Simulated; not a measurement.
# HBr: nudged elastic band (part 3 of 3)

The same run, continued: HBr (Fmmm, 2 atoms in the cell); DFT, LDA, all-electron LAPW, scalar-relativistic; 7×7×7 k-mesh, Fermi–Dirac smearing of 0.02 eV. The structure derives from an entry of the Crystallography Open Database. The run did not end well. It belongs to a series of runs on one base structure; here: atoms 2 slide by one cell vector c, LAPW in place of PAW files.

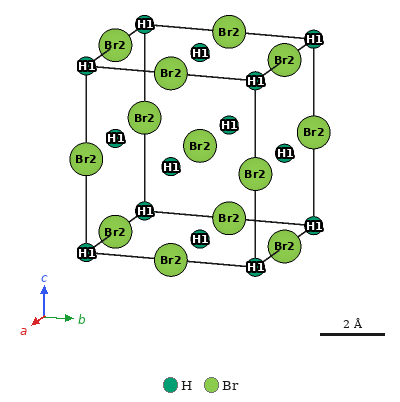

Fig. 1: The structure as given in the input (ball-and-stick view of the cell 4 times as large as that of the calculation, set on its symmetry axes, seen slightly off an axis; atoms are numbered from 1 in the order of the input).

**What the program printed, continued**
```
NEB image 0
Basis set: ecut = 554.8840524889416 eV, 1407 PW (Γ), FFT grids on a1−a2, a2, a3, exchange–correlation at level 2
the basis was enlarged: its passes take 31.4 KiB over the memory plan, 4 of 4 planned eigensolver slots
preconditioner: auto → none  [insulator: Δε(μ)=0.230 eV  Ē_g=12.067 eV  σ=0.020 eV  W_gap=0.99  n_scr=14 (ndim 8)  ℏωp=15.2 eV  f_vac=0.181  D(μ)=0.00/eV (n_scr^D=0)  ε∞_Penn≈2.6]
the basis was enlarged: its passes take 58.5 KiB over the memory plan, 4 of 4 planned eigensolver slots
preconditioner: auto → LDOS  [metal: Δε(μ)=0.039 eV  Ē_g=11.600 eV  σ=0.020 eV  W_gap=0.40  n_scr=14 (ndim 8)  ℏωp=15.2 eV  f_vac=0.160  D(μ)=1.49/eV (n_scr^D=14)  β→1.0]
SCF 101 converged in 8 iterations: F = -70849.214457 eV  dr2 = 8.92e-9
NSCF: frozen V_eff on 172 k-points
the basis was enlarged: its passes take 58.5 KiB over the memory plan, 4 of 4 planned eigensolver slots
NEB image 6
the basis was enlarged: its passes take 31.4 KiB over the memory plan, 4 of 4 planned eigensolver slots
preconditioner: auto → LDOS  [insulator: Δε(μ)=0.078 eV  Ē_g=11.865 eV  σ=0.020 eV  W_gap=0.55  n_scr=14 (ndim 8)  ℏωp=15.2 eV  f_vac=0.125  D(μ)=1.32/eV (n_scr^D=12)  ε∞_Penn≈2.6  β→1.0]
SCF 102 converged in 5 iterations: F = -70849.214451 eV  dr2 = 1.61e-8
NSCF: frozen V_eff on 172 k-points
the basis was enlarged: its passes take 31.4 KiB over the memory plan, 4 of 4 planned eigensolver slots
NEB end point (image 0): max|allowed force component| = 1.251e-5 eV/Å (the criterion of neb.relax_end_points is 1.000e-2)
NEB end point (image 6): max|allowed force component| = 5.790e-14 eV/Å (the criterion of neb.relax_end_points is 1.000e-2)
NEB image 0, for its relaxation
preconditioner: auto → LDOS  [insulator: Δε(μ)=0.080 eV  Ē_g=11.858 eV  σ=0.020 eV  W_gap=0.56  n_scr=14 (ndim 8)  ℏωp=15.2 eV  f_vac=0.125  D(μ)=1.32/eV (n_scr^D=12)  ε∞_Penn≈2.7  β→1.0]
SCF 103 converged in 2 iterations: F = -70849.214457 eV  dr2 = 4.64e-9
NEB image 0, for its relaxation
SCF 104 converged in 6 iterations: F = -70849.214880 eV  dr2 = 2.28e-11
NEB image 0, for its relaxation
SCF 105 converged in 7 iterations: F = -70849.214880 eV  dr2 = 6.71e-12
NEB image 0, for its relaxation
SCF 106 converged in 6 iterations: F = -70849.214457 eV  dr2 = 7.09e-11
NEB image 0, for its relaxation
preconditioner: auto → LDOS  [insulator: Δε(μ)=0.080 eV  Ē_g=11.858 eV  σ=0.020 eV  W_gap=0.56  n_scr=14 (ndim 8)  ℏωp=15.2 eV  f_vac=0.126  D(μ)=1.32/eV (n_scr^D=12)  ε∞_Penn≈2.7  β→1.0]
SCF 107 converged in 6 iterations: F = -70849.216010 eV  dr2 = 5.58e-11
NEB image 0, for its relaxation
SCF 108 converged in 7 iterations: F = -70849.216010 eV  dr2 = 1.02e-11
NEB image 0, for its relaxation
preconditioner: auto → LDOS  [insulator: Δε(μ)=0.080 eV  Ē_g=11.858 eV  σ=0.020 eV  W_gap=0.56  n_scr=14 (ndim 8)  ℏωp=15.2 eV  f_vac=0.125  D(μ)=1.31/eV (n_scr^D=12)  ε∞_Penn≈2.7  β→1.0]
SCF 109 converged in 5 iterations: F = -70849.214457 eV  dr2 = 3.06e-9
NEB image 0, for its relaxation
preconditioner: auto → LDOS  [insulator: Δε(μ)=0.080 eV  Ē_g=11.859 eV  σ=0.020 eV  W_gap=0.56  n_scr=14 (ndim 8)  ℏωp=15.2 eV  f_vac=0.125  D(μ)=1.32/eV (n_scr^D=12)  ε∞_Penn≈2.7  β→1.0]
SCF 110 converged in 5 iterations: F = -70849.217950 eV  dr2 = 7.08e-9
NEB image 0, for its relaxation
SCF 111 converged in 5 iterations: F = -70849.228403 eV  dr2 = 9.86e-8
NEB image 0, for its relaxation
preconditioner: auto → none  [insulator: Δε(μ)=0.237 eV  Ē_g=11.913 eV  σ=0.020 eV  W_gap=0.99  n_scr=14 (ndim 8)  ℏωp=15.2 eV  f_vac=0.141  D(μ)=0.00/eV (n_scr^D=0)  ε∞_Penn≈2.6]
SCF 112 converged in 6 iterations: F = -70849.510749 eV  dr2 = 3.38e-8
NEB image 0, for its relaxation
preconditioner: auto → none  [insulator: Δε(μ)=1.156 eV  Ē_g=12.225 eV  σ=0.020 eV  W_gap=1.00  n_scr=14 (ndim 8)  ℏωp=15.2 eV  f_vac=0.210  D(μ)=0.00/eV (n_scr^D=0)  ε∞_Penn≈2.6]
SCF 113 converged in 7 iterations: F = -70850.401971 eV  dr2 = 2.03e-9
NEB image 0, for its relaxation
preconditioner: auto → none  [insulator: Δε(μ)=2.716 eV  Ē_g=13.026 eV  σ=0.020 eV  W_gap=1.00  n_scr=14 (ndim 8)  ℏωp=15.2 eV  f_vac=0.276  D(μ)=0.00/eV (n_scr^D=0)  ε∞_Penn≈2.4]
SCF 114 converged in 6 iterations: F = -70851.574847 eV  dr2 = 1.53e-8
NEB image 0, for its relaxation
preconditioner: auto → none  [insulator: Δε(μ)=3.708 eV  Ē_g=13.645 eV  σ=0.020 eV  W_gap=1.00  n_scr=14 (ndim 8)  ℏωp=15.2 eV  f_vac=0.314  D(μ)=0.00/eV (n_scr^D=0)  ε∞_Penn≈2.2]
SCF 115 converged in 6 iterations: F = -70851.837185 eV  dr2 = 1.05e-8
NEB image 0, for its relaxation
preconditioner: auto → none  [insulator: Δε(μ)=3.710 eV  Ē_g=13.530 eV  σ=0.020 eV  W_gap=1.00  n_scr=14 (ndim 8)  ℏωp=15.2 eV  f_vac=0.323  D(μ)=0.00/eV (n_scr^D=0)  ε∞_Penn≈2.3]
SCF 116 converged in 5 iterations: F = -70851.838935 eV  dr2 = 1.92e-8
NEB image 0, for its relaxation
preconditioner: auto → none  [insulator: Δε(μ)=3.721 eV  Ē_g=13.554 eV  σ=0.020 eV  W_gap=1.00  n_scr=14 (ndim 8)  ℏωp=15.2 eV  f_vac=0.322  D(μ)=0.00/eV (n_scr^D=0)  ε∞_Penn≈2.3]
SCF 117 converged in 4 iterations: F = -70851.839214 eV  dr2 = 1.87e-8
NEB image 0, for its relaxation
preconditioner: auto → none  [insulator: Δε(μ)=3.666 eV  Ē_g=13.503 eV  σ=0.020 eV  W_gap=1.00  n_scr=14 (ndim 8)  ℏωp=15.2 eV  f_vac=0.320  D(μ)=0.00/eV (n_scr^D=0)  ε∞_Penn≈2.3]
SCF 118 converged in 6 iterations: F = -70851.837083 eV  dr2 = 7.75e-11
NEB image 0, for its relaxation
preconditioner: auto → none  [insulator: Δε(μ)=3.774 eV  Ē_g=13.607 eV  σ=0.020 eV  W_gap=1.00  n_scr=14 (ndim 8)  ℏωp=15.2 eV  f_vac=0.323  D(μ)=0.00/eV (n_scr^D=0)  ε∞_Penn≈2.3]
SCF 119 converged in 7 iterations: F = -70851.836982 eV  dr2 = 7.24e-12
NEB image 0, for its relaxation
preconditioner: auto → none  [insulator: Δε(μ)=3.730 eV  Ē_g=13.547 eV  σ=0.020 eV  W_gap=1.00  n_scr=14 (ndim 8)  ℏωp=15.2 eV  f_vac=0.324  D(μ)=0.00/eV (n_scr^D=0)  ε∞_Penn≈2.3]
SCF 120 converged in 7 iterations: F = -70851.839207 eV  dr2 = 4.56e-12
NEB image 0, for its relaxation
preconditioner: auto → none  [insulator: Δε(μ)=3.723 eV  Ē_g=13.552 eV  σ=0.020 eV  W_gap=1.00  n_scr=14 (ndim 8)  ℏωp=15.2 eV  f_vac=0.323  D(μ)=0.00/eV (n_scr^D=0)  ε∞_Penn≈2.3]
SCF 121 converged in 6 iterations: F = -70851.839207 eV  dr2 = 4.99e-11
NEB image 0, for its relaxation
SCF 122 converged in 6 iterations: F = -70851.839209 eV  dr2 = 6.11e-13
NEB image 0, for its relaxation
SCF 123 converged in 6 iterations: F = -70851.839209 eV  dr2 = 1.14e-11
NEB image 0, for its relaxation
SCF 124 converged in 4 iterations: F = -70851.839214 eV  dr2 = 1.03e-8
NEB image 0
preconditioner: auto → none  [insulator: Δε(μ)=3.723 eV  Ē_g=13.552 eV  σ=0.020 eV  W_gap=1.00  n_scr=14 (ndim 8)  ℏωp=15.2 eV  f_vac=0.322  D(μ)=0.00/eV (n_scr^D=0)  ε∞_Penn≈2.3]
SCF 125 converged in 2 iterations: F = -70851.839214 eV  dr2 = 1.70e-9
NSCF: frozen V_eff on 172 k-points
the basis was enlarged: its passes take 58.5 KiB over the memory plan, 4 of 4 planned eigensolver slots
NEB end point (image 0): relaxed in 125 SCF iterations, 2.624757 eV lower, largest move of an atom 0.667 Å; tested for a saddle point, 1 escaped on the way
NEB image 6, for its relaxation
SCF 126 converged in 2 iterations: F = -70849.214451 eV  dr2 = 1.64e-9
NEB image 6, for its relaxation
SCF 127 converged in 6 iterations: F = -70849.214873 eV  dr2 = 3.65e-11
NEB image 6, for its relaxation
SCF 128 converged in 7 iterations: F = -70849.214873 eV  dr2 = 2.17e-11
NEB image 6, for its relaxation
SCF 129 converged in 7 iterations: F = -70849.214451 eV  dr2 = 9.61e-13
NEB image 6, for its relaxation
SCF 130 converged in 6 iterations: F = -70849.216003 eV  dr2 = 4.30e-11
NEB image 6, for its relaxation
SCF 131 converged in 7 iterations: F = -70849.216003 eV  dr2 = 1.80e-11
NEB image 6, for its relaxation
SCF 132 converged in 5 iterations: F = -70849.214451 eV  dr2 = 2.80e-9
NEB image 6, for its relaxation
SCF 133 converged in 5 iterations: F = -70849.217943 eV  dr2 = 5.45e-9
NEB image 6, for its relaxation
SCF 134 converged in 5 iterations: F = -70849.228395 eV  dr2 = 9.14e-8
NEB image 6, for its relaxation
preconditioner: auto → none  [insulator: Δε(μ)=0.236 eV  Ē_g=11.913 eV  σ=0.020 eV  W_gap=0.99  n_scr=14 (ndim 8)  ℏωp=15.2 eV  f_vac=0.141  D(μ)=0.00/eV (n_scr^D=0)  ε∞_Penn≈2.6]
SCF 135 converged in 6 iterations: F = -70849.510655 eV  dr2 = 3.36e-8
NEB image 6, for its relaxation
preconditioner: auto → none  [insulator: Δε(μ)=1.155 eV  Ē_g=12.225 eV  σ=0.020 eV  W_gap=1.00  n_scr=14 (ndim 8)  ℏωp=15.2 eV  f_vac=0.210  D(μ)=0.00/eV (n_scr^D=0)  ε∞_Penn≈2.6]
SCF 136 converged in 7 iterations: F = -70850.401687 eV  dr2 = 1.10e-9
NEB image 6, for its relaxation
preconditioner: auto → none  [insulator: Δε(μ)=2.715 eV  Ē_g=13.026 eV  σ=0.020 eV  W_gap=1.00  n_scr=14 (ndim 8)  ℏωp=15.2 eV  f_vac=0.276  D(μ)=0.00/eV (n_scr^D=0)  ε∞_Penn≈2.4]
SCF 137 converged in 6 iterations: F = -70851.574457 eV  dr2 = 1.05e-8
NEB image 6, for its relaxation
preconditioner: auto → none  [insulator: Δε(μ)=3.707 eV  Ē_g=13.645 eV  σ=0.020 eV  W_gap=1.00  n_scr=14 (ndim 8)  ℏωp=15.2 eV  f_vac=0.314  D(μ)=0.00/eV (n_scr^D=0)  ε∞_Penn≈2.2]
SCF 138 converged in 6 iterations: F = -70851.836886 eV  dr2 = 8.04e-9
NEB image 6, for its relaxation
preconditioner: auto → none  [insulator: Δε(μ)=3.709 eV  Ē_g=13.530 eV  σ=0.020 eV  W_gap=1.00  n_scr=14 (ndim 8)  ℏωp=15.2 eV  f_vac=0.323  D(μ)=0.00/eV (n_scr^D=0)  ε∞_Penn≈2.3]
SCF 139 converged in 5 iterations: F = -70851.838625 eV  dr2 = 1.94e-8
NEB image 6, for its relaxation
preconditioner: auto → none  [insulator: Δε(μ)=3.720 eV  Ē_g=13.554 eV  σ=0.020 eV  W_gap=1.00  n_scr=14 (ndim 8)  ℏωp=15.2 eV  f_vac=0.322  D(μ)=0.00/eV (n_scr^D=0)  ε∞_Penn≈2.3]
SCF 140 converged in 4 iterations: F = -70851.838903 eV  dr2 = 1.84e-8
NEB image 6, for its relaxation
preconditioner: auto → none  [insulator: Δε(μ)=3.665 eV  Ē_g=13.503 eV  σ=0.020 eV  W_gap=1.00  n_scr=14 (ndim 8)  ℏωp=15.2 eV  f_vac=0.320  D(μ)=0.00/eV (n_scr^D=0)  ε∞_Penn≈2.3]
SCF 141 converged in 6 iterations: F = -70851.836773 eV  dr2 = 5.98e-11
NEB image 6, for its relaxation
preconditioner: auto → none  [insulator: Δε(μ)=3.773 eV  Ē_g=13.607 eV  σ=0.020 eV  W_gap=1.00  n_scr=14 (ndim 8)  ℏωp=15.2 eV  f_vac=0.323  D(μ)=0.00/eV (n_scr^D=0)  ε∞_Penn≈2.3]
SCF 142 converged in 7 iterations: F = -70851.836671 eV  dr2 = 1.07e-11
NEB image 6, for its relaxation
preconditioner: auto → none  [insulator: Δε(μ)=3.729 eV  Ē_g=13.547 eV  σ=0.020 eV  W_gap=1.00  n_scr=14 (ndim 8)  ℏωp=15.2 eV  f_vac=0.324  D(μ)=0.00/eV (n_scr^D=0)  ε∞_Penn≈2.3]
SCF 143 converged in 7 iterations: F = -70851.838897 eV  dr2 = 5.24e-12
NEB image 6, for its relaxation
preconditioner: auto → none  [insulator: Δε(μ)=3.722 eV  Ē_g=13.552 eV  σ=0.020 eV  W_gap=1.00  n_scr=14 (ndim 8)  ℏωp=15.2 eV  f_vac=0.323  D(μ)=0.00/eV (n_scr^D=0)  ε∞_Penn≈2.3]
SCF 144 converged in 6 iterations: F = -70851.838897 eV  dr2 = 5.83e-11
NEB image 6, for its relaxation
SCF 145 converged in 6 iterations: F = -70851.838898 eV  dr2 = 5.65e-13
NEB image 6, for its relaxation
SCF 146 converged in 6 iterations: F = -70851.838898 eV  dr2 = 1.54e-11
NEB image 6, for its relaxation
SCF 147 converged in 4 iterations: F = -70851.838903 eV  dr2 = 9.15e-9
NEB image 6
iter 1 solved again at ethr=3.51e-11 eV; its pass at ethr=1.00e-1 eV (dr2=9.11e-9 eV) is discarded
SCF iter   1: F=—  HF=-70851.838903 eV  |F-HF|=—  |Δ(HF+E_count)|=         —  Δρ=5.84e-6  dr2=9.13e-9  ethr=3.51e-11  ⟨swp⟩=6.1  Hψ=14093  notcnv=0
preconditioner: auto → none  [insulator: Δε(μ)=3.722 eV  Ē_g=13.552 eV  σ=0.020 eV  W_gap=1.00  n_scr=14 (ndim 8)  ℏωp=15.2 eV  f_vac=0.322  D(μ)=0.00/eV (n_scr^D=0)  ε∞_Penn≈2.3]
SCF iter   2: F=—  HF=-70851.839259 eV  |F-HF|=—  |Δ(HF+E_count)|=         —  Δρ=6.30e-5  dr2=1.48e-6  ethr=3.51e-11  ⟨swp⟩=4.0  Hψ=8868  notcnv=0
the basis was enlarged: its passes take 77.3 KiB over the memory plan, 4 of 4 planned eigensolver slots
SCF iter   3: F=—  HF=-70851.839250 eV  |F-HF|=—  |Δ(HF+E_count)|=   8.48e-6  Δρ=4.40e-5  dr2=6.36e-7  ethr=3.51e-11  ⟨swp⟩=3.0  Hψ=8972  notcnv=0
SCF iter   4: F=—  HF=-70851.839256 eV  |F-HF|=—  |Δ(HF+E_count)|=   5.69e-6  Δρ=5.86e-5  dr2=1.27e-6  ethr=3.51e-11  ⟨swp⟩=3.0  Hψ=8972  notcnv=0
SCF iter   5: F=—  HF=-70851.839254 eV  |F-HF|=—  |Δ(HF+E_count)|=   2.15e-6  Δρ=5.63e-5  dr2=1.18e-6  ethr=3.51e-11  ⟨swp⟩=2.8  Hψ=7568  notcnv=0
SCF iter   6: F=—  HF=-70851.839248 eV  |F-HF|=—  |Δ(HF+E_count)|=   5.47e-6  Δρ=4.92e-5  dr2=9.02e-7  ethr=3.51e-11  ⟨swp⟩=3.0  Hψ=8270  notcnv=0
SCF iter   7: F=—  HF=-70851.839245 eV  |F-HF|=—  |Δ(HF+E_count)|=   3.16e-6  Δρ=4.53e-5  dr2=7.74e-7  ethr=3.51e-11  ⟨swp⟩=3.0  Hψ=8085  notcnv=0
SCF iter   8: F=—  HF=-70851.839245 eV  |F-HF|=—  |Δ(HF+E_count)|=   3.39e-7  Δρ=4.47e-5  dr2=7.45e-7  ethr=3.51e-11  ⟨swp⟩=2.0  Hψ=7424  notcnv=0
SCF iter   9: F=—  HF=-70851.839236 eV  |F-HF|=—  |Δ(HF+E_count)|=   8.66e-6  Δρ=2.81e-5  dr2=2.98e-7  ethr=3.51e-11  ⟨swp⟩=3.0  Hψ=8972  notcnv=0
SCF iter  10: F=—  HF=-70851.839232 eV  |F-HF|=—  |Δ(HF+E_count)|=   4.07e-6  Δρ=1.51e-5  dr2=7.22e-8  ethr=3.51e-11  ⟨swp⟩=3.0  Hψ=8972  notcnv=0
iter 11 solved again at ethr=2.69e-12 eV; its pass at ethr=3.51e-11 eV (dr2=6.98e-10 eV) is discarded
SCF iter  11: F=-70851.839230 eV  HF=-70851.839230 eV  |F-HF|=5.82e-11  |Δ(HF+E_count)|=   1.96e-6  Δρ=1.75e-6  dr2=6.99e-10  ethr=2.69e-12  ⟨swp⟩=2.0  Hψ=14820  notcnv=0
SCF 148 converged in 11 iterations: F = -70851.839230 eV  dr2 = 6.99e-10
NSCF: frozen V_eff on 172 k-points
the basis was enlarged: its passes take 108.7 KiB over the memory plan, 4 of 4 planned eigensolver slots
NEB end point (image 6): relaxed in 126 SCF iterations, 2.624779 eV lower, largest move of an atom 0.667 Å; tested for a saddle point, 1 escaped on the way
the walk goes on from step 0 on a new basis, cutoff 1006.1 eV. Why: the LAPW basis doesn't serve this geometry: the muffin-tin spheres of H and Br overlap: the atoms stand 1.087 Å apart, and the radii add up to 1.394 Å
parallel-image band execution: 4 concurrent image workers
NEB image 0
Step stopped at a memory limit. What follows is not a result of the run: it is the report of the last solve that finished, which converged after 11 SCF iterations.
Free energy (F): -70851.839230 eV
Harris-Foulkes:  -70851.839230 eV  (|F-HF|=5.82e-11)
Internal energy: -70851.839230 eV  (E = F + TS)
E sigma→0 (E₀):  -70851.839230 eV
Fermi energy:    2.438520 eV
--- Per-component energies (eV) ---
  E_band       = -2075.650180
  E_kinetic    = 72605.146404
  E_xc         = -2428.440749
  E_electrostatic = -141028.544885  (all electrons and nuclei)
  E_smearing   = -0.000000  (= −TS)
  E_closure    = 0.000000  (closes the sum)
  E_atoms      = -70845.937624  (free atoms, spherical and without spin; not in F)
  Σ components = -70851.839230   (vs F -70851.839230, Δ=0.00e0)
  Basis errors (estimates in eV, not in F): energy 6.2e-4 per atom: plane waves 5.8e-4 (3.5e-4 summed), levels above the bands 3.0e-171, relativity 1.6e-8, radial functions 3.7e-5, core shells 2.1e-9; eigenvalues (radial functions only) 1.2e-5; not estimated: angular momenta, meshes, grids; target (lapw.basis_error) 1.0e-3; muffin-tin radii H 0.434 Å, Br 0.960 Å
--- Forces (eV/Å), atoms counted from 1 ---
  atom   1  H     -0.00009177     0.00000005     0.00001077
  atom   2  Br     0.00009306    -0.00000005    -0.00000922
  max |Σ_I F_I| component: 1.55e-6 eV/Å
--- Band table (eV; the first three rows and the last of 172) ---
  k-point 0: bands = ["-229.1737", "-165.3611", "-165.0986", "-165.0948", "-59.1929", "-59.1124", "-59.1094", "-58.9103", "-58.9101", "-13.6564", "-3.0228", "0.5223", "0.5753", "4.2988", "9.5140", "10.6158", "11.1334"]
  k-point 1: bands = ["-229.1737", "-165.3611", "-165.0986", "-165.0948", "-59.1929", "-59.1124", "-59.1094", "-58.9103", "-58.9101", "-13.6005", "-3.2028", "0.1996", "0.4812", "4.8944", "9.2472", "10.4887", "11.0677"]
  k-point 2: bands = ["-229.1737", "-165.3611", "-165.0986", "-165.0948", "-59.1929", "-59.1124", "-59.1094", "-58.9103", "-58.9101", "-13.4698", "-3.6305", "-0.2956", "0.3387", "5.8365", "8.6301", "10.2490", "10.9961"]
  k-point 171: bands = ["-229.1737", "-165.3611", "-165.0986", "-165.0948", "-59.1929", "-59.1124", "-59.1093", "-58.9103", "-58.9101", "-13.3149", "-4.0355", "-0.7726", "0.1414", "6.2556", "8.1155", "10.8698", "11.2461"]
End of that report.
Error: memory limit exceeded: the `scf loop` phase needs 5.29 GiB against the run's memory maximum of 4.00 GiB; largest carriers: full-potential basis 4.41 GiB, unmodelled-tail allowance 0.36 GiB, full-potential band sums 0.17 GiB, wavefunctions 0.15 GiB, full-potential fields 0.05 GiB; a smaller basis.ecutwfc or, where none is typed, a larger hamiltonian.pseudopotentials.lapw.basis_error lowers the `full-potential` rows, and so do fewer k-points and bands; wavefunction blocks cannot be spilled: a `neb` calculation is not among those that spill (`scf`, `evaluate`, and `md` and `relax` at a fixed cell)
with nothing else changed it takes a maximum of at least 5.29 GiB, with nothing to spare, and 5.82 GiB leaves up to a tenth: --max-ram 5.82GiB where that set the maximum, else more of the term that did, and with no share typed, where 5.82 GiB is over 0.88 of the host's memory or its container's limit, a share of 0.88 or more that holds the maximum too (--max-ram-frac F), where one does; The budget is ten elevenths of this run's memory maximum, which was set by `override`, `--max-ram`. Only more of that lifts it, as far as the next of its terms, where there is one: `probe`, the memory found free on the host or within its container's limit (plus what this process already holds); `hard-limit-fraction`, `--max-ram-frac`'s share of the host's memory or its container's limit, at most the whole. Or run on fewer --threads (every phase holds memory for each worker), or reduce the deck (k-points, bands, cutoff, basis.xc_grid; a resume cannot: its deck is fixed); --dry-run prints the memory plan (there is none under scf.eigensolver.kind: dense, nor of a phonons: deck that is refused for the q-mesh of its integrals; under relax.cell it leaves out what runs after the relaxation; the manual's page Python interface lists what else it leaves out, under The engine at run.memory_plan())
```

This output came from the following input.

**The input**
```yaml
crystal:
  lattice:
    - [0.0, 2.82, 3.0315]
    - [2.7775, 0.0, 3.0315]
    - [2.7775, 2.82, 0.0]
  atoms:
    - { symbol: H, position: [0.0, 0.0, 0.0] }
    - { symbol: Br, position: [0.5, 0.5, 0.5] }
kpoints:
  mp_grid: { grid: [7, 7, 7] }
scf:
  occupations: { method: fermi_dirac, width: 0.02 }
hamiltonian:
  xc: lda
  pseudopotentials: { kind: all_electron, lapw: { basis_error: 0.001 } }
output:
  forces: true
neb:
  images: 5
  f_tol: 0.05
  max_iterations: 40
  relax_end_points: true
  final_atoms:
    - { symbol: H, position: [0.0, 0.0, 0.0] }
    - { symbol: Br, position: [0.5, 0.5, 1.5] }
```

Launch command:
```bash
dft run input.yaml --threads 4 --pin off --max-ram 4096MiB --backend cpu --events-out ev --progress --plain --runs-dir out
```

**Outcome**

```tsv
quantity	value
outcome	ended with an error
space group of the start (tolerance 0.01 Å)	Fmmm (69)
hardware	4 threads of Intel Xeon (Granite Rapids), 64 GiB of memory available, shared host
wall time	20 min (CPU time 72 min)
peak memory	2.3 GiB
```

**Diagnosis**

The run ended with an error: “memory limit exceeded: the `scf loop` phase needs 5.29 GiB against the run's memory maximum of 4.00 GiB; largest carriers: full-potential basis 4.41 GiB, unmodelled-tail allowance 0.36 GiB, full-potential band sums 0.17 GiB, wavefunctions 0.15 GiB, full-potential fields 0.05 GiB …”
